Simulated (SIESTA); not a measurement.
**AlN: 7 runs along one coordinate**

System: AlN (P6₃/mmc, 4 atoms in the cell).
Method: Kohn-Sham DFT of a periodic cell, PBEsol, PseudoDojo 0.4 standard, converted to PSML, no spin polarisation (SIESTA 5.4.2).

The 7 runs differ only in the geometry, by an even scaling of the cell at fixed fractional positions. The structure derives from a Materials Project entry.

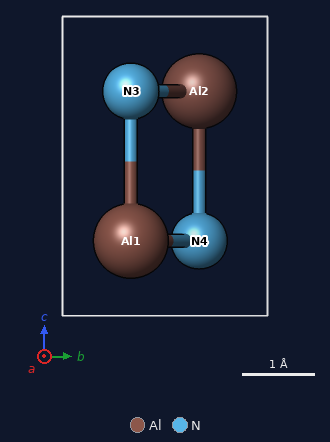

Figure 1. The structure of run 4 (ball-and-stick view of the cell of the calculation, along the a axis; atoms are numbered from 1 in the order of the input). An atom can appear more than once, as a periodic image.

## Input of run 4
```
SystemName                      AlN
SystemLabel                     AlN
NumberOfSpecies                 2
NumberOfAtoms                   4
%block ChemicalSpeciesLabel
  1  13 Al
  2   7 N
%endblock ChemicalSpeciesLabel

LatticeConstant                 1.0 Ang
%block LatticeVectors
     3.3121157418     0.0000000000     0.0000000000
    -1.6560578709     2.8683763727     0.0000000000
     0.0000000000     0.0000000000     4.1875630000
%endblock LatticeVectors
AtomicCoordinatesFormat         Fractional
%block AtomicCoordinatesAndAtomicSpecies
     0.6666666667     0.3333333333     0.2500000000  1  Al
     0.3333333333     0.6666666667     0.7500000000  1  Al
     0.6666666667     0.3333333333     0.7500000000  2  N
     0.3333333333     0.6666666667     0.2500000000  2  N
%endblock AtomicCoordinatesAndAtomicSpecies

%block kgrid.MonkhorstPack
    9   0   0  0.0
    0   9   0  0.0
    0   0   7  0.0
%endblock kgrid.MonkhorstPack
XC.Functional                   GGA
XC.Authors                      PBEsol
PAO.BasisSize                   DZP
PAO.EnergyShift                 0.003 Ry
Mesh.Cutoff                     800 Ry
OccupationFunction              FD
ElectronicTemperature           0.05 eV
MaxSCFIterations                120
SCF.MustConverge                false
SCF.Mixer.Method                Pulay
SCF.Mixer.Weight                0.25
SCF.Mixer.History               8
SCF.DM.Tolerance                5.0e-05
SCF.H.Tolerance                 1.0e-03 eV
WriteForces                     true
Charge.Mulliken                 end
```

Command:
```bash
siesta AlN.fdf > AlN.out 2>&1
```

Lattice vectors (Å) and fractional positions of run 4:
```
   3.312116    0.000000    0.000000
  -1.656058    2.868376    0.000000
   0.000000    0.000000    4.187563
Al  0.666667  0.333333  0.250000
Al  0.333333  0.666667  0.750000
N   0.666667  0.333333  0.750000
N   0.333333  0.666667  0.250000
```

Run 5 differs from it as follows:
```diff
-     3.3121157418     0.0000000000     0.0000000000
-    -1.6560578709     2.8683763727     0.0000000000
-     0.0000000000     0.0000000000     4.1875630000
+     3.3340509224     0.0000000000     0.0000000000
+    -1.6670254612     2.8873727963     0.0000000000
+     0.0000000000     0.0000000000     4.2152960135
```

## Results, with one run withheld

| run | volume per atom (Å³) | free energy per atom, from the lowest run given (meV) | pressure (GPa) | gap on the mesh (eV) |
| --- | --- | --- | --- | --- |
| 1 | 9.349 | 21.47 | 13.15 | 3.88 |
| 2 | 9.548 | 8.43 | 8.02 | 3.79 |
| 3 | 9.747 | 1.44 | 3.34 | 3.63 |
| 4 | 9.946 | 0.00 | −0.91 | 3.47 |
| 5 | 10.145 | ? | ? | ? |
| 6 | 10.344 | 11.87 | −8.35 | 3.16 |
| 7 | 10.543 | 24.26 | −11.54 | 3.00 |

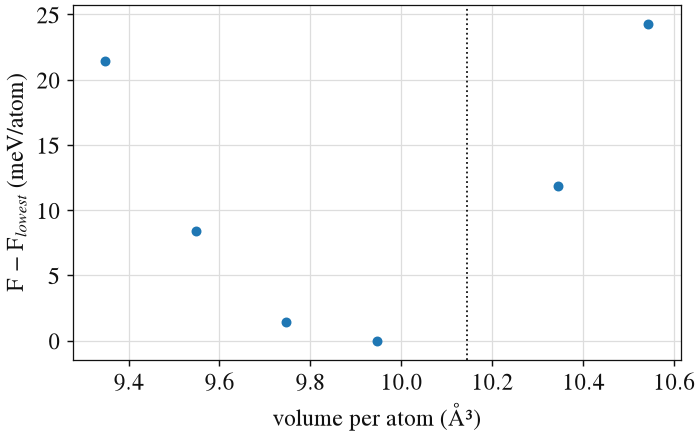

Figure 2. Free energy per atom of the runs given; the dotted line marks run 5.

Estimate the energy of run 5 from the others.

A cubic polynomial in V^(−2/3) (the Birch–Murnaghan form), fitted to the 6 runs given, misses them by at most 0.02 meV per atom. With x = V^(−2/3) − 0.21692 Å⁻², it reads F = −0.12111 + 18.832 x + 3.0508e+05 x² − 2.5198e+05 x³ (meV per atom). At run 5 it gives 3.63 meV per atom, and the run itself gives 3.63. The slope of the fit gives a pressure −dF/dV of −4.82 GPa there, and the run prints −4.83 GPa. The fit has its minimum at 9.900 Å³ per atom, where V d²F/dV² gives 206 GPa. Cell shape and fractional positions are held, so this is the stiffness under even scaling; the relaxed bulk modulus wasn't computed. The gap on the mesh goes, without turning, from 3.88 eV in run 1 to 3.00 eV in run 7; run 5 has 3.31 eV. These are gaps of this functional on this mesh, which can miss the band edges; they aren't the measured gap.

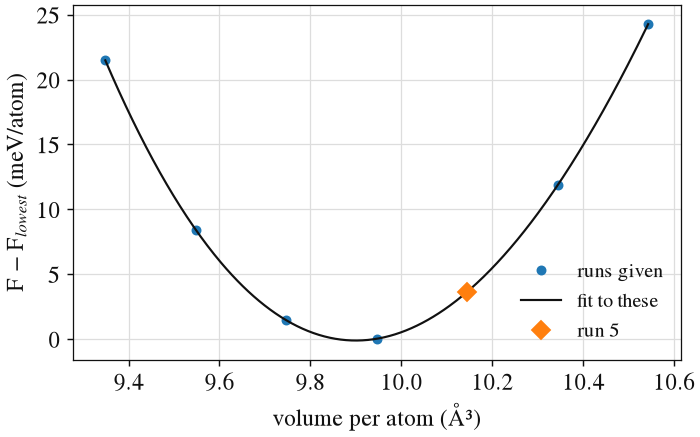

Figure 3. The fit and the withheld run.

## Some lines of the output (run 5)
```
[...]
outcell: Cell volume (Ang**3)        :     40.5792
stepf: Fermi-Dirac step function
siesta: Etot    =      -688.436105
siesta: FreeEng =      -688.436105
        iscf     Eharris(eV)        E_KS(eV)     FreeEng(eV)     dDmax    Ef(eV) dHmax(eV)
siesta: E_KS(eV) =             -693.6383
siesta: E_KS - E_eggbox =      -693.6383
siesta: Etot    =      -693.638311
siesta: FreeEng =      -693.638311
siesta:         Fermi =      -5.393284
siesta: Cell volume =         40.579171 Ang**3
    Orbital volume contribution        =           4.434716 eV
```

Notes: Points of doubt noted for this run: mulliken charges mean little with such far-reaching orbitals. With a small basis of atomic orbitals these values can differ much from converged plane-wave results.

Timing: 7 timed runs behind this (PBEsol single point; inputs of 4 atoms) needed 2.5 to 3 min of wall time each (median 2.7 min), on one thread of Arm Neoverse V2. The hosts were shared, so the times are rough.
